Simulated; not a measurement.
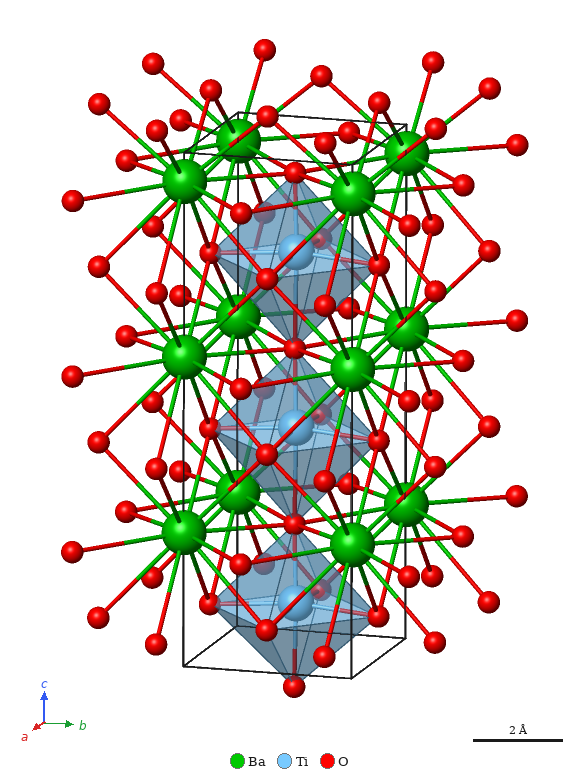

Shown here is a polyhedral view of the crystal, taken slightly off an axis. The parallelepiped is the conventional unit cell. Some neighbours outside the box are added.

BaTiO3, space group Pm (No. 6), a = 4.05 Å, b = 3.96 Å, c = 11.86 Å, α = 90.00°, β = 90.33°, γ = 90.00°.

Level of theory and settings: unnamed code, DFT r2SCAN, scalar-relativistic, plane waves, PAW, E_cut = 500 eV, k-points about 0.26 Å⁻¹ apart, Gaussian smearing of 0.05 eV, no spin polarisation.

### Metal or not?

A semiconductor at this level, with a gap of 2.53 eV on the k-mesh (the true edges may lie between mesh points, so the gap can be somewhat smaller).

### What is the computed pressure?

The computed pressure is 4.9 GPa (compressed: it would expand). The stress isn't hydrostatic: its largest component is 5.8 GPa in size.

It goes back to a structure as deposited in the Crystallography Open Database. The crystal was then opened or pressed together across a cut. A calculation with the program used it as input.

At this level of theory the run's own cell isn't at rest (compressed, at 5 GPa and forces up to 1.8 eV/Å), so its distances can differ from those at equilibrium, the more so the softer the solid.

Time and hardware: the r2SCAN single point behind this (15 atoms in its input) took 42 s of wall time on 2 threads of Intel Xeon at 2.7 GHz, with a peak memory of 1 GiB. Launch command: `dft run input.yaml --threads 2 --pin off --max-ram 5120MiB --backend cpu --events-out ev --progress --plain --runs-dir out`. The host was shared, so the time is rough. The program was a development build.
